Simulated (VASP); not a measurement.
Geometry relaxation of CaTiF₆ (part 4 of 5)

The same run, continued: CaTiF₆ (8 atoms in the cell); Kohn-Sham DFT of a periodic cell, PBE, VASP PAW PBE potentials, recommended, release 54 (VASP 6.6.1); cutoff 600 eV, 5×5×5 k-mesh, fermi-dirac of 0.05 eV. The structure derives from an entry of the Crystallography Open Database. The run did not end well. It belongs to a series of runs on one base structure; here: all atoms moved at random, sigma 0.4 A a component. The run did not end well; see the last part.

Geometry of the input (Å; fractional positions):
```
2.8855  1.6659  4.7120
-2.8855  1.6659  4.7120
0.0000  -3.3319  4.7120
Ca 0.6053  0.5669  0.4892
Ti 0.9960  0.0742  0.9261
F  0.2008  0.6827  0.2057
F  0.1487  0.2585  0.8380
F  0.7898  0.1738  0.2176
F  0.8350  0.3132  0.7159
F  0.1863  0.6829  0.8347
F  0.7382  0.7478  0.2728
```

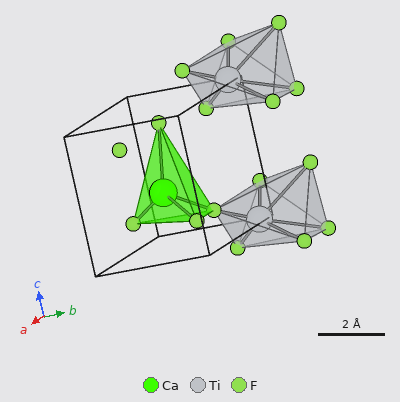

Fig. 1: The input geometry (polyhedral view of the cell of the calculation, set on other vectors, seen slightly off an axis; polyhedra are completed across the faces of the cell). An atom can appear more than once, as a periodic image.

Parts of OUTCAR, continued:
```
 k-point     2 :       0.2000    0.0000    0.0000
  band No.  band energies     occupation
      1     -58.5609      2.00000
      2     -40.9897      2.00000
      3     -38.0864      2.00000
      4     -35.0210      2.00000
      5     -34.1897      2.00000
      6     -26.2238      2.00000
      7     -25.1646      2.00000
      8     -22.9961      2.00000
      9     -22.4442      2.00000
     10     -22.1216      2.00000
     11     -21.3746      2.00000
     12     -21.2526      2.00000
     13     -20.4794      2.00000
     14     -19.7772      2.00000
     15     -10.6276      2.00000
     16     -10.5470      2.00000
     17      -9.4775      2.00000
     18      -7.8825      2.00000
     19      -7.2564      2.00000
     20      -6.8428      2.00000
     21      -4.5249      2.00000
     22      -4.3547      2.00000
     23      -3.9834      2.00000
     24      -3.8891      2.00000
     25      -3.3832      2.00000
     26      -2.6888      2.00000
     27      -2.3790      2.00000
     28      -1.9088      2.00000
     29      -1.3997      2.00000
     30      -1.2806      2.00000
     31      -0.2257      1.99996
     32       0.1475      1.93533
     33       0.4425      0.15132
     34       1.2247      0.00000
     35       2.0640      0.00000
     36       2.3399      0.00000
     37       3.2748      0.00000
     38       4.0481      0.00000

 k-point     3 :       0.0000    0.2000    0.0000
  band No.  band energies     occupation
      1     -58.5609      2.00000
      2     -40.9899      2.00000
      3     -38.0863      2.00000
      4     -35.0209      2.00000
      5     -34.1893      2.00000
      6     -26.2327      2.00000
      7     -25.1522      2.00000
      8     -22.9935      2.00000
      9     -22.4474      2.00000
     10     -22.1328      2.00000
     11     -21.3641      2.00000
     12     -21.2595      2.00000
     13     -20.4701      2.00000
     14     -19.7818      2.00000
     15     -10.6215      2.00000
     16     -10.5548      2.00000
     17      -9.4741      2.00000
     18      -7.8974      2.00000
     19      -7.2563      2.00000
     20      -6.8524      2.00000
     21      -4.5328      2.00000
     22      -4.3458      2.00000
     23      -3.9845      2.00000
     24      -3.9039      2.00000
     25      -3.3886      2.00000
     26      -2.6708      2.00000
     27      -2.3545      2.00000
     28      -1.8247      2.00000
     29      -1.4051      2.00000
     30      -1.3004      2.00000
     31      -0.2626      1.99998
     32       0.0671      1.98671
     33       0.6125      0.00545
     34       1.2226      0.00000
     35       2.0185      0.00000
     36       2.3310      0.00000
     37       3.2571      0.00000
     38       3.9257      0.00000

 k-point     4 :       0.0000    0.0000    0.2000
  band No.  band energies     occupation
      1     -58.5608      2.00000
      2     -40.9897      2.00000
      3     -38.0865      2.00000
      4     -35.0210      2.00000
      5     -34.1897      2.00000
      6     -26.2216      2.00000
      7     -25.1678      2.00000
      8     -22.9931      2.00000
      9     -22.4497      2.00000
     10     -22.1213      2.00000
     11     -21.3644      2.00000
     12     -21.2536      2.00000
     13     -20.4829      2.00000
     14     -19.7799      2.00000
     15     -10.6305      2.00000
     16     -10.5468      2.00000
     17      -9.4798      2.00000
     18      -7.8845      2.00000
     19      -7.2474      2.00000
     20      -6.8434      2.00000
     21      -4.5509      2.00000
     22      -4.3161      2.00000
     23      -3.9766      2.00000
     24      -3.8806      2.00000
     25      -3.3905      2.00000
     26      -2.7320      2.00000
     27      -2.3817      2.00000
     28      -1.8690      2.00000
     29      -1.4135      2.00000
     30      -1.3095      2.00000
     31      -0.2235      1.99996
     32       0.1479      1.93482
     33       0.5156      0.03730
     34       1.2418      0.00000
     35       2.0514      0.00000
     36       2.3276      0.00000
     37       3.2303      0.00000
     38       3.9967      0.00000

 k-point     5 :       0.2000    0.2000    0.2000
  band No.  band energies     occupation
      1     -58.5608      2.00000
      2     -40.9899      2.00000
      3     -38.0863      2.00000
      4     -35.0209      2.00000
      5     -34.1893      2.00000
      6     -26.2298      2.00000
      7     -25.1557      2.00000
      8     -22.9933      2.00000
      9     -22.4497      2.00000
     10     -22.1316      2.00000
     11     -21.3684      2.00000
     12     -21.2532      2.00000
     13     -20.4798      2.00000
     14     -19.7714      2.00000
     15     -10.6234      2.00000
     16     -10.5521      2.00000
     17      -9.4829      2.00000
     18      -7.9007      2.00000
     19      -7.2457      2.00000
     20      -6.8527      2.00000
     21      -4.5554      2.00000
     22      -4.3215      2.00000
     23      -4.0035      2.00000
     24      -3.8882      2.00000
     25      -3.3615      2.00000
     26      -2.6906      2.00000
     27      -2.3417      2.00000
     28      -1.9102      2.00000
     29      -1.3846      2.00000
     30      -1.2820      2.00000
     31      -0.2364      1.99997
     32       0.1707      1.89910
     33       0.4505      0.13047
     34       1.2394      0.00000
     35       2.0124      0.00000
     36       2.3255      0.00000
     37       3.3025      0.00000
     38       4.0643      0.00000

 [... the levels of 18 k-points are left out ...]

 k-point    24 :       0.4000   -0.0000    0.2000
  band No.  band energies     occupation
      1     -58.5609      2.00000
      2     -40.9897      2.00000
      3     -38.0865      2.00000
      4     -35.0210      2.00000
      5     -34.1897      2.00000
      6     -26.2209      2.00000
      7     -25.1677      2.00000
      8     -22.9982      2.00000
      9     -22.4458      2.00000
     10     -22.1150      2.00000
     11     -21.3886      2.00000
     12     -21.2464      2.00000
     13     -20.4753      2.00000
     14     -19.7756      2.00000
     15     -10.6280      2.00000
     16     -10.5458      2.00000
     17      -9.4936      2.00000
     18      -7.8799      2.00000
     19      -7.2454      2.00000
     20      -6.8372      2.00000
     21      -4.5427      2.00000
     22      -4.3451      2.00000
     23      -4.0111      2.00000
     24      -3.8718      2.00000
     25      -3.3488      2.00000
     26      -2.7234      2.00000
     27      -2.3927      2.00000
     28      -1.9624      2.00000
     29      -1.3758      2.00000
     30      -1.1743      2.00000
     31      -0.2437      1.99997
     32      -0.0229      1.99779
     33       0.5249      0.03106
     34       1.2361      0.00000
     35       2.1904      0.00000
     36       2.4312      0.00000
     37       3.3532      0.00000
     38       4.0880      0.00000

 [... further k-points ...]

------------------------ aborting loop because EDIFF is reached ----------------------------------------

  FORCE on cell =-STRESS in cart. coord.  units (eV):
  Direction    XX          YY          ZZ          XY          YZ          ZX
  --------------------------------------------------------------------------------------
  -------------------------------------------------------------------------------------
  Total       29.6680203      2.2349339     48.9041616     -1.5556857     -6.1866987     11.8554533
  in kB      307.0548611     23.1308769    506.1429923    -16.1008673    -64.0304241    122.7002860
  external PRESSURE =     278.7762434 kB  Pullay stress =       0.0000000 kB

 VOLUME and BASIS-vectors are now :
 -----------------------------------------------------------------------------
  energy-cutoff  :      600.00
  volume of cell :      154.80
      direct lattice vectors                 reciprocal lattice vectors
     3.103359366  1.420512268  4.897876184     0.168866812  0.111760056  0.064760532
    -2.994193662  1.860752052  4.596351771    -0.161956867  0.082247671  0.078764044
     0.538141893 -3.682647880  4.952069069    -0.016695648 -0.186876663  0.064777707

 POSITION                                       TOTAL-FORCE (eV/Angst)
 -----------------------------------------------------------------------------------
      0.45338      0.29758      1.64788        -3.326580      5.047140      5.844406
     -2.29887      1.15936      4.18642       -26.443230      0.462614    -21.259117
     -1.38000      0.82626      5.18301        22.443474     -8.232286     21.286999
     -0.04970     -1.27169      7.04280         6.238932     -0.116046     -6.263315
      1.97308      0.44692      5.77919         1.944956     -0.203514     -0.917293
      1.62152     -0.55513      8.78154        -2.483773      1.480697     -1.276580
     -1.18013     -1.41057      8.16692        -2.265825      4.240805      1.732079
      0.02293     -2.31809      4.87641         3.892045     -2.679410      0.852821
 -----------------------------------------------------------------------------------
    total drift:                               -0.000661      0.000939     -0.000353

  FREE ENERGIE OF THE ION-ELECTRON SYSTEM (eV)
  ---------------------------------------------------
  free  energy   TOTEN  =       -28.1593081453 eV

  energy  without entropy=      -28.1501443317  energy(sigma->0) =      -28.15472624

--------------------------------------- Ionic step        8  -------------------------------------------

 number of electron      63.9999998 magnetization

 Free energy of the ion-electron system (eV)
  ---------------------------------------------------
  ext. energy  EPLUGINS =         0.00000000
  ---------------------------------------------------
  free energy    TOTEN  =       -33.99599892 eV

  energy without entropy =      -33.98545089  energy(sigma->0) =      -33.99072491

 E-fermi :  -1.5455     XC(G=0):  -6.1227     alpha+bet : -4.4547

 val. band max:       -1.7001315548   @ k =   0.4000   0.4000   0.4000
 cond. band min:      -1.3915545439   @ k =   0.4000   0.4000   0.4000
 fundamental gap:      0.3085770109
 Fermi energy:        -1.5455053334

 k-point     1 :       0.0000    0.0000    0.0000
  band No.  band energies     occupation
      1     -60.5240      2.00000
      2     -41.8552      2.00000
      3     -37.7778      2.00000
      4     -37.1600      2.00000
      5     -36.4521      2.00000
      6     -26.7471      2.00000
      7     -26.2359      2.00000
      8     -25.2009      2.00000
      9     -23.6167      2.00000
     10     -22.9544      2.00000
     11     -22.6930      2.00000
     12     -22.2443      2.00000
     13     -21.2738      2.00000
     14     -20.9054      2.00000
     15      -9.3100      2.00000
     16      -9.1763      2.00000
     17      -8.9699      2.00000
     18      -8.6130      2.00000
     19      -8.2779      2.00000
     20      -7.7022      2.00000
     21      -5.9660      2.00000
     22      -5.2717      2.00000
     23      -4.9763      2.00000
     24      -4.7235      2.00000
     25      -4.5718      2.00000
     26      -4.2871      2.00000
     27      -3.8946      2.00000
     28      -3.8114      2.00000
     29      -3.4069      2.00000
     30      -2.7407      2.00000
     31      -2.6672      2.00000
     32      -1.7547      1.97000
     33      -1.3733      0.06187
     34      -0.9476      0.00001
     35      -0.5548      0.00000
     36      -0.3270      0.00000
     37       0.6582      0.00000
     38       1.4189      0.00000

 k-point     2 :       0.2000    0.0000    0.0000
  band No.  band energies     occupation
      1     -60.5239      2.00000
      2     -41.8551      2.00000
      3     -37.7777      2.00000
      4     -37.1599      2.00000
      5     -36.4521      2.00000
      6     -26.7454      2.00000
      7     -26.2340      2.00000
      8     -25.2002      2.00000
      9     -23.6160      2.00000
     10     -22.9547      2.00000
     11     -22.6911      2.00000
     12     -22.2420      2.00000
     13     -21.2723      2.00000
     14     -20.9055      2.00000
     15      -9.3091      2.00000
     16      -9.1762      2.00000
     17      -8.9650      2.00000
     18      -8.6117      2.00000
     19      -8.2744      2.00000
     20      -7.6982      2.00000
     21      -5.9639      2.00000
     22      -5.2508      2.00000
     23      -4.9699      2.00000
     24      -4.7331      2.00000
     25      -4.5870      2.00000
     26      -4.2816      2.00000
     27      -3.9217      2.00000
     28      -3.8090      2.00000
     29      -3.4104      2.00000
     30      -2.7367      2.00000
     31      -2.6605      2.00000
     32      -1.7502      1.96722
     33      -1.3622      0.04986
     34      -0.9581      0.00002
     35      -0.4849      0.00000
     36      -0.3184      0.00000
     37       0.7242      0.00000
     38       1.4432      0.00000

 k-point     3 :       0.0000    0.2000    0.0000
  band No.  band energies     occupation
      1     -60.5239      2.00000
      2     -41.8551      2.00000
      3     -37.7776      2.00000
      4     -37.1599      2.00000
      5     -36.4520      2.00000
      6     -26.7474      2.00000
      7     -26.2301      2.00000
      8     -25.2013      2.00000
      9     -23.6141      2.00000
     10     -22.9544      2.00000
     11     -22.6928      2.00000
     12     -22.2422      2.00000
     13     -21.2707      2.00000
     14     -20.9052      2.00000
     15      -9.3093      2.00000
     16      -9.1735      2.00000
     17      -8.9686      2.00000
     18      -8.6115      2.00000
     19      -8.2739      2.00000
     20      -7.7001      2.00000
     21      -5.9618      2.00000
     22      -5.2398      2.00000
     23      -4.9777      2.00000
     24      -4.7315      2.00000
     25      -4.5451      2.00000
     26      -4.2776      2.00000
     27      -3.9240      2.00000
     28      -3.8337      2.00000
     29      -3.4065      2.00000
     30      -2.7269      2.00000
     31      -2.6684      2.00000
     32      -1.8009      1.98797
     33      -1.2984      0.01417
     34      -0.9657      0.00002
     35      -0.4783      0.00000
     36      -0.3104      0.00000
     37       0.6774      0.00000
     38       1.4281      0.00000

 k-point     4 :       0.0000    0.0000    0.2000
  band No.  band energies     occupation
      1     -60.5239      2.00000
      2     -41.8551      2.00000
      3     -37.7776      2.00000
      4     -37.1599      2.00000
      5     -36.4521      2.00000
      6     -26.7447      2.00000
      7     -26.2342      2.00000
      8     -25.1998      2.00000
      9     -23.6150      2.00000
     10     -22.9545      2.00000
     11     -22.6923      2.00000
     12     -22.2417      2.00000
     13     -21.2715      2.00000
     14     -20.9049      2.00000
     15      -9.3091      2.00000
     16      -9.1864      2.00000
     17      -8.9644      2.00000
     18      -8.6058      2.00000
     19      -8.2616      2.00000
     20      -7.7056      2.00000
     21      -5.9643      2.00000
     22      -5.2699      2.00000
     23      -4.9735      2.00000
     24      -4.7153      2.00000
     25      -4.5783      2.00000
     26      -4.2898      2.00000
     27      -3.9036      2.00000
     28      -3.7904      2.00000
     29      -3.4154      2.00000
     30      -2.7334      2.00000
     31      -2.6642      2.00000
     32      -1.8003      1.98782
     33      -1.3065      0.01666
     34      -0.9462      0.00001
     35      -0.5099      0.00000
     36      -0.3251      0.00000
     37       0.6794      0.00000
     38       1.4595      0.00000

 k-point     5 :       0.2000    0.2000    0.2000
  band No.  band energies     occupation
      1     -60.5239      2.00000
      2     -41.8551      2.00000
      3     -37.7776      2.00000
      4     -37.1599      2.00000
      5     -36.4521      2.00000
      6     -26.7471      2.00000
      7     -26.2317      2.00000
      8     -25.2013      2.00000
      9     -23.6153      2.00000
     10     -22.9543      2.00000
     11     -22.6912      2.00000
     12     -22.2431      2.00000
     13     -21.2719      2.00000
     14     -20.9052      2.00000
     15      -9.3103      2.00000
     16      -9.1836      2.00000
     17      -8.9736      2.00000
     18      -8.6073      2.00000
     19      -8.2651      2.00000
     20      -7.7061      2.00000
     21      -5.9645      2.00000
     22      -5.2228      2.00000
     23      -4.9816      2.00000
     24      -4.7298      2.00000
     25      -4.5635      2.00000
     26      -4.2861      2.00000
     27      -3.9229      2.00000
     28      -3.8236      2.00000
     29      -3.4131      2.00000
     30      -2.7418      2.00000
     31      -2.6595      2.00000
     32      -1.7326      1.95364
     33      -1.3819      0.07302
     34      -0.9525      0.00001
     35      -0.4784      0.00000
     36      -0.3216      0.00000
     37       0.7061      0.00000
     38       1.4377      0.00000

 [... the levels of 18 k-points are left out ...]

 k-point    24 :       0.4000   -0.0000    0.2000
  band No.  band energies     occupation
      1     -60.5239      2.00000
      2     -41.8551      2.00000
      3     -37.7777      2.00000
      4     -37.1599      2.00000
      5     -36.4521      2.00000
      6     -26.7453      2.00000
      7     -26.2353      2.00000
      8     -25.2002      2.00000
      9     -23.6185      2.00000
     10     -22.9548      2.00000
     11     -22.6890      2.00000
     12     -22.2427      2.00000
     13     -21.2720      2.00000
     14     -20.9068      2.00000
     15      -9.3109      2.00000
     16      -9.1871      2.00000
     17      -8.9615      2.00000
     18      -8.6078      2.00000
     19      -8.2613      2.00000
     20      -7.7011      2.00000
     21      -5.9647      2.00000
     22      -5.2291      2.00000
     23      -4.9590      2.00000
     24      -4.7477      2.00000
     25      -4.6098      2.00000
     26      -4.2901      2.00000
     27      -3.9183      2.00000
     28      -3.8284      2.00000
     29      -3.4243      2.00000
     30      -2.7268      2.00000
     31      -2.6497      2.00000
     32      -1.8205      1.99187
     33      -1.2965      0.01366
     34      -0.9652      0.00002
     35      -0.3974      0.00000
     36      -0.2848      0.00000
     37       0.8484      0.00000
     38       1.5207      0.00000

 [... further k-points ...]

------------------------ aborting loop because EDIFF is reached ----------------------------------------

  FORCE on cell =-STRESS in cart. coord.  units (eV):
  Direction    XX          YY          ZZ          XY          YZ          ZX
  --------------------------------------------------------------------------------------
  -------------------------------------------------------------------------------------
  Total        5.2481181    -10.2438764      5.2754305     -0.4457483     -5.0695754      2.2787136
  in kB       38.7245109    -75.5869240     38.9260421     -3.2890615    -37.4070907     16.8140407
  external PRESSURE =       0.6878763 kB  Pullay stress =       0.0000000 kB

 VOLUME and BASIS-vectors are now :
 -----------------------------------------------------------------------------
  energy-cutoff  :      600.00
  volume of cell :      217.13
      direct lattice vectors                 reciprocal lattice vectors
     3.218184960  2.269570146  5.603197504     0.163522099  0.085772913  0.049808702
    -3.056686053  2.755004948  5.290860975    -0.157858610  0.061730594  0.065661846
     0.555274470 -4.038673441  5.131816891    -0.015791417 -0.157295278  0.072782080

 POSITION                                       TOTAL-FORCE (eV/Angst)
 -----------------------------------------------------------------------------------
      0.90586     -2.84183      7.27300         0.956980     -3.195135     -1.941549
     -2.38484      1.90256      4.68301        -8.428157      0.340441      0.405144
     -1.37093      1.54236      5.88482         4.238996     -1.371013      4.372271
      0.07675     -1.27928      7.53473         0.576475      2.220220     -1.746449
      2.02315      1.17146      6.52647         2.226189      0.270664     -1.724950
      1.74169      0.18288      9.73738        -1.634783      0.942842     -0.798602
     -1.16890     -0.92710      8.92901        -0.596788      2.936614      0.228989
      0.02302     -2.60865      5.05077         2.661087     -2.144632      1.205147
 -----------------------------------------------------------------------------------
    total drift:                                0.000203      0.001628      0.000756

  FREE ENERGIE OF THE ION-ELECTRON SYSTEM (eV)
  ---------------------------------------------------
  free  energy   TOTEN  =       -33.9959989234 eV

  energy  without entropy=      -33.9854508927  energy(sigma->0) =      -33.99072491
```

Run time: the PBE cell relaxation behind this (8 atoms in its input) was stopped at its time limit after 2.4 h of wall time on one MPI rank of Intel Xeon Platinum 8175M (Skylake/Cascade Lake). The command was `mpirun -np 1 vasp_std > vasp.out`. The host was shared with other jobs, which can slow a run.
